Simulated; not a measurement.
System: SnO2.

The calculation's input:

```
crystal:
  lattice:
    - [4.7201335122, 0.0, 0.0]
    - [0.0, 4.7206343096, 0.0]
    - [0.0, 0.0, 3.1888226875]
  atoms:
    - { symbol: Sn, position: [0.4934944068, 0.4924863052, 0.5] }
    - { symbol: Sn, position: [0.0065189374, -0.0075252158, 0.0] }
    - { symbol: O, position: [0.2819226722, 0.3340853833, 0.0] }
    - { symbol: O, position: [0.8300118917, 0.2217077624, 0.5] }
    - { symbol: O, position: [0.2180278217, 0.8340427702, 0.5] }
    - { symbol: O, position: [0.6699386022, 0.7217503755, 0.0] }
basis:
  ecutwfc: 520.0
kpoints:
  mp_grid: { grid: [6, 6, 8] }
hamiltonian:
  xc: lda
  pseudopotentials: { kind: paw, paw: { folder: soft_1 } }
scf:
  occupations: { method: gaussian, width: 0.05 }
output:
  forces: true
  stress: true
  eigenvalues: true
  write_density: true
  write_potential: true
  elf: true
  volumetric_format: npy
```

Command:

```sh
dft run input.yaml --threads 2 --pin off --max-ram 4096MiB --backend cpu --events-out ev --progress --plain --runs-dir out
```

Below, planes, directions and counts refer to the conventional cell (a = 3.19 Å, b = 4.72 Å, c = 4.72 Å, α = 90.00°, β = 90.00°, γ = 90.00°).

Space group Pmn2₁ (the run itself found Pm); a point of a scan over the structure, not its minimum; a cell that goes back to a database of computed crystals (as listed there, or changed since), not necessarily the ambient phase; not relaxed (largest force 1.0 eV/Å); PAW files of the earlier set (soft_1).

Method: DFT LDA, scalar-relativistic, plane waves, PAW.

### Predict the valence pseudo-density and electron localisation function between the atoms.

Sn–O (2.04 Å): the density is about 0.67 e/Å³ at the midpoint; the ELF peaks at about 0.80 in the valence shell of O, 0.6 Å from its nucleus, and is about 0.30 at the midpoint (no localised pair shows between them).
Sn–O (2.07 Å): ρ at the midpoint is about 0.62 e/Å³; the ELF peaks at about 0.85 in the valence shell of O, 0.6 Å from its nucleus, and is about 0.25 at the midpoint (no localised pair shows between them).

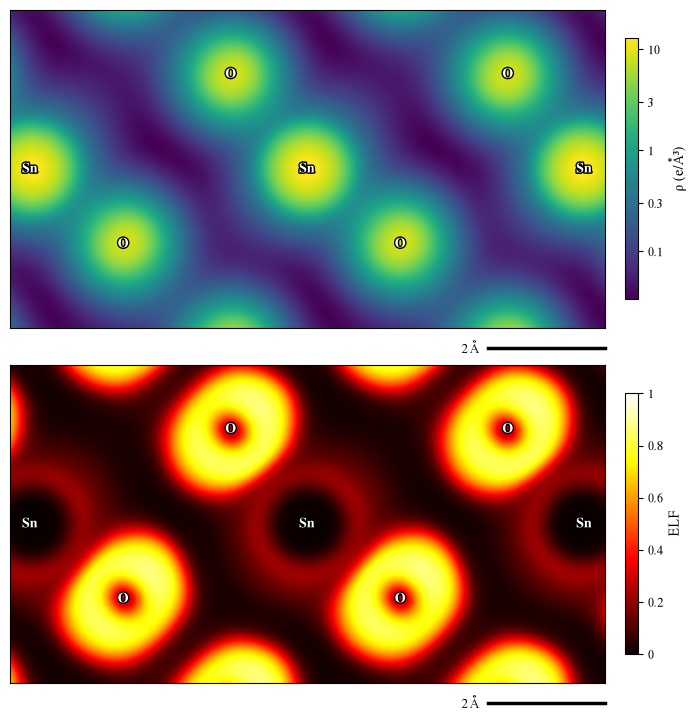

Computed valence pseudo-density and electron localisation function on the (100) plane of the conventional cell, in this order. 

Run time: the LDA single point behind this (6 atoms in its input) took 16 s of wall time on 2 threads of Intel Xeon Platinum 8375C (Ice Lake), with a peak memory of 0.53 GiB. The host was shared, so the time is rough. The program was a development build.
